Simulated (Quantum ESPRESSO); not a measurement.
**Single-point calculation of Al**

Al (Fm-3m, 1 atom in the cell), computed with Kohn-Sham DFT of a periodic cell, LDA, GBRV 1.5 LDA, no spin polarisation (Quantum ESPRESSO 7.5).

The structure derives from an entry of the Crystallography Open Database. The volume is scaled by 1.04.

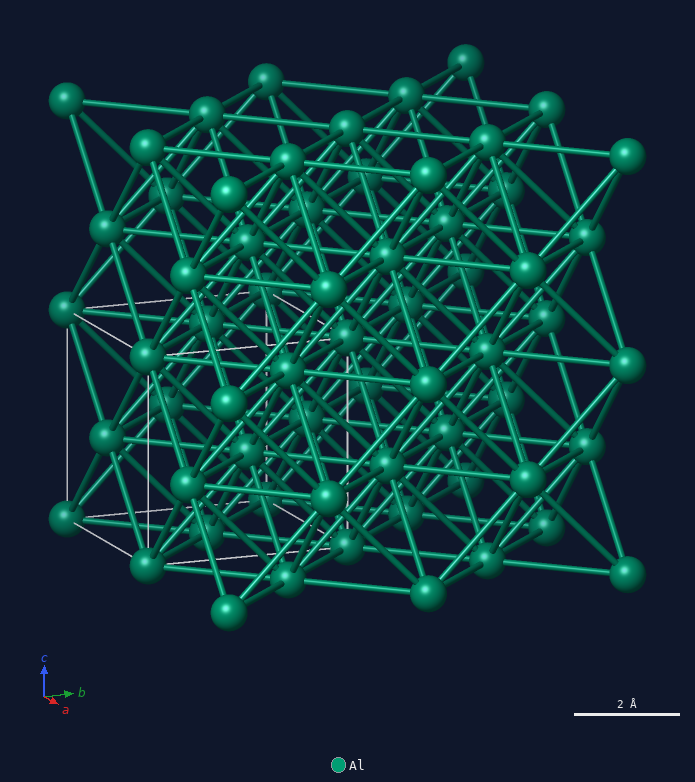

Figure 1. The input geometry (ball-and-stick view of the cell 4 times as large as that of the calculation, set on its symmetry axes, repeated 2 × 2 × 2, seen slightly off an axis). An atom can appear more than once, as a periodic image. Near neighbours in the periodic cell (some may lie outside the picture): Al has 12 Al at 2.90 Å.

Input:
```
&CONTROL
  calculation = 'scf'
  prefix = 'pwscf'
  outdir = './tmp'
  pseudo_dir = './pseudo'
  tprnfor = .true.
  tstress = .true.
  disk_io = 'nowf'
/
&SYSTEM
  ibrav = 0
  nat = 1
  ntyp = 1
  ecutwfc = 45
  ecutrho = 360
  nbnd = 6
  occupations = 'smearing'
  smearing = 'fd'
  degauss = 0.00367493
/
&ELECTRONS
  conv_thr = 2d-10
  electron_maxstep = 120
  mixing_beta = 0.5
/
ATOMIC_SPECIES
Al    26.9815 al_lda_v1.uspp.F.UPF
CELL_PARAMETERS angstrom
   0.0000000000    2.0514502267    2.0514502267
   2.0514502267    0.0000000000    2.0514502267
   2.0514502267    2.0514502267    0.0000000000
ATOMIC_POSITIONS crystal
Al     0.0000000000    0.0000000000    0.0000000000
K_POINTS automatic
11 11 11 0 0 0
```

Hardware: 2 threads of Arm Neoverse V2, 24 GiB of memory available, shared host.

Launched with:
```bash
OMP_NUM_THREADS=1 mpirun -n 2 pw.x -nk 2 -in pw.in > pw.out
```

Log:
```
This program is part of the open-source Quantum ESPRESSO suite
     for quantum simulation of materials; please cite
         "P. Giannozzi et al., J. Phys.:Condens. Matter 21 395502 (2009);
         "P. Giannozzi et al., J. Phys.:Condens. Matter 29 465901 (2017);
         "P. Giannozzi et al., J. Chem. Phys. 152 154105 (2020);
          URL
     in publications or presentations arising from this work. More details at

     Message from routine setup:
     using ibrav=0 with symmetry is DISCOURAGED, use correct ibrav instead

     K-points division:     npool     =       2
     Subspace diagonalization in iterative solution of the eigenvalue problem:
     a serial algorithm will be used

     G-vector sticks info
     --------------------
     sticks:   dense  smooth     PW     G-vecs:    dense   smooth      PW
     Sum         745     367    121                13539     4693     941

     Using Slab Decomposition

     bravais-lattice index     =            0
     lattice parameter (alat)  =       5.4825  a.u.
     unit-cell volume          =     116.5224 (a.u.)^3
     number of atoms/cell      =            1
     number of atomic types    =            1
     number of electrons       =         3.00
     number of Kohn-Sham states=            6
     kinetic-energy cutoff     =      45.0000  Ry
     charge density cutoff     =     360.0000  Ry
     scf convergence threshold =      2.0E-10
     mixing beta               =       0.5000
     number of iterations used =            8  plain     mixing
     Exchange-correlation= SLA  PZ   NOGX NOGC
                           (   1   1   0   0   0   0   0)

     celldm(1)=   5.482452  celldm(2)=   0.000000  celldm(3)=   0.000000
     celldm(4)=   0.000000  celldm(5)=   0.000000  celldm(6)=   0.000000

     crystal axes: (cart. coord. in units of alat)
               a(1) = (   0.000000   0.707107   0.707107 )
               a(2) = (   0.707107   0.000000   0.707107 )
               a(3) = (   0.707107   0.707107   0.000000 )

     reciprocal axes: (cart. coord. in units 2 pi/alat)
               b(1) = ( -0.707107  0.707107  0.707107 )
               b(2) = (  0.707107 -0.707107  0.707107 )
               b(3) = (  0.707107  0.707107 -0.707107 )

     PseudoPot. # 1 for Al read from file:
     al_lda_v1.uspp.F.UPF
     Pseudo is Ultrasoft + core correction, Zval =  3.0
     Generated by new atomic code, or converted to UPF format
     Using radial grid of  893 points,  3 beta functions with:
                l(1) =   0
                l(2) =   1
                l(3) =   2
     Q(r) pseudized with  8 coefficients,  rinner =    0.900   0.900   0.900
                                                       0.900   0.900

     atomic species   valence    mass     pseudopotential
     Al                3.00    26.98150     Al( 1.00)

     48 Sym. Ops., with inversion, found

   Cartesian axes

     site n.     atom                  positions (alat units)
         1        Al     tau(   1) = (   0.0000000   0.0000000   0.0000000  )

     number of k points=    56  Fermi-Dirac smearing, width (Ry)=  0.0037
                       cart. coord. in units 2pi/alat
        k(    1) = (   0.0000000   0.0000000   0.0000000), wk =   0.0015026
        k(    2) = (   0.0642824   0.0642824  -0.0642824), wk =   0.0120210
        k(    3) = (   0.1285649   0.1285649  -0.1285649), wk =   0.0120210
        k(    4) = (   0.1928473   0.1928473  -0.1928473), wk =   0.0120210
        k(    5) = (   0.2571297   0.2571297  -0.2571297), wk =   0.0120210
        k(    6) = (   0.3214122   0.3214122  -0.3214122), wk =   0.0120210
        k(    7) = (   0.1285649   0.0000000  -0.0000000), wk =   0.0090158
        k(    8) = (   0.1928473   0.0642824  -0.0642824), wk =   0.0360631
        k(    9) = (   0.2571297   0.1285649  -0.1285649), wk =   0.0360631
        k(   10) = (   0.3214122   0.1928473  -0.1928473), wk =   0.0360631
        k(   11) = (   0.3856946   0.2571297  -0.2571297), wk =   0.0360631
        k(   12) = (  -0.2571297  -0.3856946   0.3856946), wk =   0.0360631
        k(   13) = (  -0.1928473  -0.3214122   0.3214122), wk =   0.0360631
        k(   14) = (  -0.1285649  -0.2571297   0.2571297), wk =   0.0360631
        k(   15) = (  -0.0642824  -0.1928473   0.1928473), wk =   0.0360631
        k(   16) = (  -0.0000000  -0.1285649   0.1285649), wk =   0.0180316
        k(   17) = (   0.2571297   0.0000000  -0.0000000), wk =   0.0090158
        k(   18) = (   0.3214122   0.0642824  -0.0642824), wk =   0.0360631
        k(   19) = (   0.3856946   0.1285649  -0.1285649), wk =   0.0360631
        k(   20) = (   0.4499770   0.1928473  -0.1928473), wk =   0.0360631
        k(   21) = (  -0.1928473  -0.4499770   0.4499770), wk =   0.0360631
        k(   22) = (  -0.1285649  -0.3856946   0.3856946), wk =   0.0360631
        k(   23) = (  -0.0642824  -0.3214122   0.3214122), wk =   0.0360631
        k(   24) = (   0.0000000  -0.2571297   0.2571297), wk =   0.0180316
        k(   25) = (   0.3856946   0.0000000  -0.0000000), wk =   0.0090158
        k(   26) = (   0.4499770   0.0642824  -0.0642824), wk =   0.0360631
        k(   27) = (   0.5142595   0.1285649  -0.1285649), wk =   0.0360631
        k(   28) = (  -0.1285649  -0.5142595   0.5142595), wk =   0.0360631
        k(   29) = (  -0.0642824  -0.4499770   0.4499770), wk =   0.0360631
        k(   30) = (  -0.0000000  -0.3856946   0.3856946), wk =   0.0180316
        k(   31) = (   0.5142595   0.0000000  -0.0000000), wk =   0.0090158
        k(   32) = (   0.5785419   0.0642824  -0.0642824), wk =   0.0360631
        k(   33) = (  -0.0642824  -0.5785419   0.5785419), wk =   0.0360631
        k(   34) = (  -0.0000000  -0.5142595   0.5142595), wk =   0.0180316
        k(   35) = (   0.6428243  -0.0000000   0.0000000), wk =   0.0090158
        k(   36) = (  -0.0000000  -0.6428243   0.6428243), wk =   0.0180316
        k(   37) = (   0.2571297   0.1285649   0.0000000), wk =   0.0360631
        k(   38) = (   0.3214122   0.1928473  -0.0642824), wk =   0.0721262
        k(   39) = (   0.3856946   0.2571297  -0.1285649), wk =   0.0721262
        k(   40) = (  -0.2571297  -0.3856946   0.5142595), wk =   0.0721262
        k(   41) = (   0.3856946   0.1285649  -0.0000000), wk =   0.0360631
        k(   42) = (   0.4499770   0.1928473  -0.0642824), wk =   0.0721262
        k(   43) = (  -0.1928473  -0.4499770   0.5785419), wk =   0.0721262
        k(   44) = (  -0.1285649  -0.3856946   0.5142595), wk =   0.0721262
        k(   45) = (  -0.0642824  -0.3214122   0.4499770), wk =   0.0721262
        k(   46) = (   0.0000000  -0.2571297   0.3856946), wk =   0.0360631
        k(   47) = (   0.5142595   0.1285649   0.0000000), wk =   0.0360631
        k(   48) = (  -0.1285649  -0.5142595   0.6428243), wk =   0.0721262
        k(   49) = (  -0.0642824  -0.4499770   0.5785419), wk =   0.0721262
        k(   50) = (   0.0000000  -0.3856946   0.5142595), wk =   0.0360631
        k(   51) = (  -0.0642824  -0.5785419   0.7071068), wk =   0.0360631
        k(   52) = (  -0.0000000  -0.5142595   0.6428243), wk =   0.0360631
        k(   53) = (  -0.1928473  -0.4499770   0.7071068), wk =   0.0360631
        k(   54) = (  -0.1285649  -0.3856946   0.6428243), wk =   0.0721262
        k(   55) = (  -0.0642824  -0.4499770   0.7071068), wk =   0.0360631
        k(   56) = (   0.0000000  -0.3856946   0.6428243), wk =   0.0360631

     Dense  grid:    13539 G-vectors     FFT dimensions: (  36,  36,  36)

     Smooth grid:     4693 G-vectors     FFT dimensions: (  24,  24,  24)

     Initial potential from superposition of free atoms

     starting charge       2.9978, renormalised to       3.0000
     Starting wfcs are    4 randomized atomic wfcs +    2 random wfcs

     Self-consistent Calculation

     iteration #  1     ecut=    45.00 Ry     beta= 0.50
     Davidson diagonalization with overlap
     ethr =  1.00E-02,  avg # of iterations =  5.6

     Threshold (ethr) on eigenvalues was too large:
     Diagonalizing with lowered threshold

     Davidson diagonalization with overlap
     ethr =  1.99E-04,  avg # of iterations =  2.1

     total energy              =      -6.64313886 Ry
     estimated scf accuracy    <       0.00595371 Ry

     iteration #  2     ecut=    45.00 Ry     beta= 0.50
     Davidson diagonalization with overlap
     ethr =  1.98E-04,  avg # of iterations =  1.0

     total energy              =      -6.64273758 Ry
     estimated scf accuracy    <       0.00118285 Ry

     iteration #  3     ecut=    45.00 Ry     beta= 0.50
     Davidson diagonalization with overlap
     ethr =  3.94E-05,  avg # of iterations =  1.5

     total energy              =      -6.64279560 Ry
     estimated scf accuracy    <       0.00000416 Ry

     iteration #  4     ecut=    45.00 Ry     beta= 0.50
     Davidson diagonalization with overlap
     c_bands:  1 eigenvalues not converged
     ethr =  1.39E-07,  avg # of iterations =  3.6

     total energy              =      -6.64279698 Ry
     estimated scf accuracy    <       0.00000001 Ry

     iteration #  5     ecut=    45.00 Ry     beta= 0.50
     Davidson diagonalization with overlap
     ethr =  4.74E-10,  avg # of iterations =  2.2

     total energy              =      -6.64279699 Ry
     estimated scf accuracy    <          5.7E-09 Ry

     iteration #  6     ecut=    45.00 Ry     beta= 0.50
     Davidson diagonalization with overlap
     ethr =  1.89E-10,  avg # of iterations =  1.0

     total energy              =      -6.64279699 Ry
     estimated scf accuracy    <          2.8E-10 Ry

     iteration #  7     ecut=    45.00 Ry     beta= 0.50
     Davidson diagonalization with overlap
     ethr =  9.28E-12,  avg # of iterations =  1.0

     End of self-consistent calculation

          k = 0.0000 0.0000 0.0000 (   609 PWs)   bands (ev):

    -3.5958  19.5624  19.5624  20.3524  20.3524  20.3524

          k = 0.0643 0.0643-0.0643 (   585 PWs)   bands (ev):

    -3.3783  16.6004  18.7608  18.7608  21.2847  21.4514

          k = 0.1286 0.1286-0.1286 (   582 PWs)   bands (ev):

    -2.7272  13.0789  18.0035  18.0035  21.1432  22.2984

          k = 0.1928 0.1928-0.1928 (   592 PWs)   bands (ev):

    -1.6475   9.7571  17.5879  17.5879  20.9667  20.9834

          k = 0.2571 0.2571-0.2571 (   598 PWs)   bands (ev):

    -0.1475   6.7372  17.5248  17.5248  19.6465  19.6465

          k = 0.3214 0.3214-0.3214 (   592 PWs)   bands (ev):

     1.7609   4.0630  17.7749  17.7749  18.6774  18.6774

          k = 0.1286 0.0000-0.0000 (   585 PWs)   bands (ev):

    -3.3058  17.5088  17.5088  18.0621  19.7138  22.7880

          k = 0.1928 0.0643-0.0643 (   587 PWs)   bands (ev):

    -2.7994  14.3659  16.6016  17.9943  20.0537  21.2562

          k = 0.2571 0.1286-0.1286 (   586 PWs)   bands (ev):

    -1.8629  10.9958  16.0569  17.5926  18.8427  22.3313

          k = 0.3214 0.1928-0.1928 (   597 PWs)   bands (ev):

    -0.5035   7.8821  15.8784  17.1842  17.5870  21.9762

          k = 0.3857 0.2571-0.2571 (   594 PWs)   bands (ev):

     1.2679   5.0959  16.0662  16.0678  17.7297  20.8610

          k =-0.2571-0.3857 0.3857 (   595 PWs)   bands (ev):

     2.6701   3.4384  15.2450  16.6166  18.3231  20.0857

          k =-0.1928-0.3214 0.3214 (   596 PWs)   bands (ev):

     0.6326   5.9843  14.7961  17.5130  19.2920  19.6850

          k =-0.1286-0.2571 0.2571 (   596 PWs)   bands (ev):

    -1.0030   8.8812  14.7307  18.6658  19.7356  20.6080

          k =-0.0643-0.1928 0.1928 (   591 PWs)   bands (ev):

    -2.2225  12.0749  15.0600  19.5924  20.5822  22.1351

          k =-0.0000-0.1286 0.1286 (   586 PWs)   bands (ev):

    -3.0162  15.2193  16.0260  20.1197  20.5669  21.9416

          k = 0.2571 0.0000-0.0000 (   584 PWs)   bands (ev):

    -2.4386  15.5581  15.5581  15.9889  18.1286  18.8757

          k = 0.3214 0.0643-0.0643 (   586 PWs)   bands (ev):

    -1.6477  12.5511  14.8827  16.2883  16.4002  19.1478

          k = 0.3857 0.1286-0.1286 (   600 PWs)   bands (ev):

    -0.4328   9.3992  14.5775  14.6364  16.2431  21.2215

          k = 0.4500 0.1928-0.1928 (   594 PWs)   bands (ev):

     1.1958   6.5240  13.2737  14.6426  16.3779  23.4691

          k =-0.1928-0.4500 0.4500 (   600 PWs)   bands (ev):

     3.2216   3.9923  12.2937  15.0771  16.8795  22.5961

          k =-0.1286-0.3857 0.3857 (   593 PWs)   bands (ev):

     1.8299   5.6279  11.7129  15.8777  17.7623  22.0673

          k =-0.0643-0.3214 0.3214 (   594 PWs)   bands (ev):

     0.0654   8.3565  11.5635  17.0343  19.0092  21.8938

          k = 0.0000-0.2571 0.2571 (   596 PWs)   bands (ev):

    -1.2892  11.0014  12.2166  18.5121  20.5650  21.7825

          k = 0.3857 0.0000-0.0000 (   592 PWs)   bands (ev):

    -1.0036  14.0787  14.0787  14.1347  14.3309  17.2315

          k = 0.4500 0.0643-0.0643 (   595 PWs)   bands (ev):

     0.0636  11.2315  12.2417  13.6467  15.0190  17.9838

          k = 0.5143 0.1286-0.1286 (   598 PWs)   bands (ev):

     1.5438   8.3223  10.7210  13.5868  15.2033  20.3345

          k =-0.1286-0.5143 0.5143 (   597 PWs)   bands (ev):

     3.4183   5.7031   9.5979  13.8987  15.6127  23.1468

          k =-0.0643-0.4500 0.4500 (   591 PWs)   bands (ev):

     3.4331   5.6445   8.9140  14.5810  16.3890  24.8096

          k =-0.0000-0.3857 0.3857 (   598 PWs)   bands (ev):

     1.5487   7.7877   9.0822  15.6301  17.5365  24.5503

          k = 0.5143 0.0000-0.0000 (   596 PWs)   bands (ev):

     0.9802  10.1837  13.0884  13.0884  13.2058  16.2539

          k = 0.5785 0.0643-0.0643 (   601 PWs)   bands (ev):

     2.3040   8.5118  10.4406  12.9031  14.2110  17.2569

          k =-0.0643-0.5785 0.5785 (   600 PWs)   bands (ev):

     3.9958   7.2587   7.8036  13.0907  14.6663  19.8712

          k =-0.0000-0.5143 0.5143 (   594 PWs)   bands (ev):

     5.4211   5.6352   6.8969  13.6504  15.3494  22.9549

          k = 0.6428-0.0000 0.0000 (   596 PWs)   bands (ev):

     3.4440   6.7234  12.5925  12.5925  12.6397  15.7444

          k =-0.0000-0.6428 0.6428 (   600 PWs)   bands (ev):

     4.5568   5.7614  10.1734  12.6550  13.9390  17.0092

          k = 0.2571 0.1286 0.0000 (   587 PWs)   bands (ev):

    -2.1505  13.1271  14.1361  18.5286  18.8765  20.3723

          k = 0.3214 0.1928-0.0643 (   592 PWs)   bands (ev):

    -1.0746  10.2267  13.3291  16.8018  19.0228  21.7699

          k = 0.3857 0.2571-0.1286 (   595 PWs)   bands (ev):

     0.4197   7.2625  13.2352  15.3543  19.0327  21.1764

          k =-0.2571-0.3857 0.5143 (   592 PWs)   bands (ev):

     2.3198   4.6103  13.5525  14.2663  19.3281  20.1919

          k = 0.3857 0.1286-0.0000 (   596 PWs)   bands (ev):

    -0.7180  11.5380  12.6296  14.3869  17.3757  19.0497

          k = 0.4500 0.1928-0.0643 (   598 PWs)   bands (ev):

     0.6306   8.8886  12.0372  12.7676  17.8305  20.8633

          k =-0.1928-0.4500 0.5785 (   593 PWs)   bands (ev):

     2.3854   6.1726  11.5020  12.2154  18.1313  22.6779

          k =-0.1286-0.3857 0.5143 (   593 PWs)   bands (ev):

     3.7756   4.5301  10.6592  12.7885  18.7375  22.0479

          k =-0.0643-0.3214 0.4500 (   594 PWs)   bands (ev):

     1.7586   7.0049  10.2479  13.7589  19.6769  21.5856

          k = 0.0000-0.2571 0.3857 (   598 PWs)   bands (ev):

     0.1360   9.3979  10.6669  15.1063  20.8530  20.9947

          k = 0.5143 0.1286 0.0000 (   590 PWs)   bands (ev):

     1.2622  10.4423  10.4723  11.6166  16.3378  18.1336

          k =-0.1286-0.5143 0.6428 (   594 PWs)   bands (ev):

     2.8622   8.0754   9.0603  11.2694  17.0737  20.2079

          k =-0.0643-0.4500 0.5785 (   597 PWs)   bands (ev):

     4.8181   5.6258   8.1004  11.6884  17.6421  23.0672

          k = 0.0000-0.3857 0.5143 (   590 PWs)   bands (ev):

     3.4997   6.7124   7.9942  12.5292  18.5070  24.1171

          k =-0.0643-0.5785 0.7071 (   602 PWs)   bands (ev):

     3.7202   6.9979   9.9379  11.0927  15.8137  17.6561

          k =-0.0000-0.5143 0.6428 (   596 PWs)   bands (ev):

     5.0962   6.3191   7.8194  11.0056  16.8171  19.9802

          k =-0.1928-0.4500 0.7071 (   592 PWs)   bands (ev):

     2.1053   8.3258   9.5968  11.2586  20.0169  21.1451

          k =-0.1286-0.3857 0.6428 (   598 PWs)   bands (ev):

     3.9722   6.1890   9.4273  10.1544  20.7769  21.6719

          k =-0.0643-0.4500 0.7071 (   597 PWs)   bands (ev):

     4.5458   7.7890   7.8059   9.0938  19.5093  20.8248

          k = 0.0000-0.3857 0.6428 (   602 PWs)   bands (ev):

     5.9100   6.1741   7.4364   9.1959  20.6065  23.1497

     the Fermi energy is     7.2486 ev

!    total energy              =      -6.64279699 Ry
     estimated scf accuracy    <          1.0E-11 Ry
     smearing contrib. (-TS)   =      -0.00030455 Ry
     internal energy E=F+TS    =      -6.64249244 Ry

     The total energy is F=E-TS. E is the sum of the following terms:
     one-electron contribution =       2.87441471 Ry
     hartree contribution      =       0.00853293 Ry
     xc contribution           =      -4.20339023 Ry
     ewald contribution        =      -5.32204985 Ry

     convergence has been achieved in   7 iterations

     Forces acting on atoms (cartesian axes, Ry/au):

     atom    1 type  1   force =     0.00000000    0.00000000    0.00000000

     Total force =     0.000000     Total SCF correction =     0.000000

     Computing stress (Cartesian axis) and pressure

          total   stress  (Ry/bohr**3)                   (kbar)     P=      -60.79
  -0.00041326   0.00000000  -0.00000000          -60.79        0.00       -0.00
   0.00000000  -0.00041326  -0.00000000            0.00      -60.79       -0.00
  -0.00000000  -0.00000000  -0.00041326           -0.00       -0.00      -60.79

=------------------------------------------------------------------------------=
   JOB DONE.
=------------------------------------------------------------------------------=
```

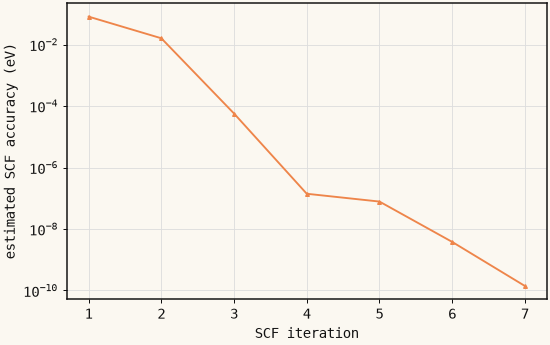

Figure 2. Convergence of the self-consistent field: estimated SCF accuracy against the iteration. The field takes 7 iterations in all.

Results in brief:

- outcome: converged
- space group (tolerance 0.01 Å): Fm-3m (225)
- electrons treated: 3
- free energy: −90.3799 eV
- Fermi energy: 7.249 eV
- gap on the k-point mesh: none (metallic)
- pressure: −6.08 GPa
- largest force (length of the vector): under 0.001 eV/Å
- wall time: 1.8 s (CPU time 3.5 s)
- peak memory: 0.18 GiB

Notes:

The cell is under a tension of 6.1 GPa at this level, so it is not at its volume of zero pressure.
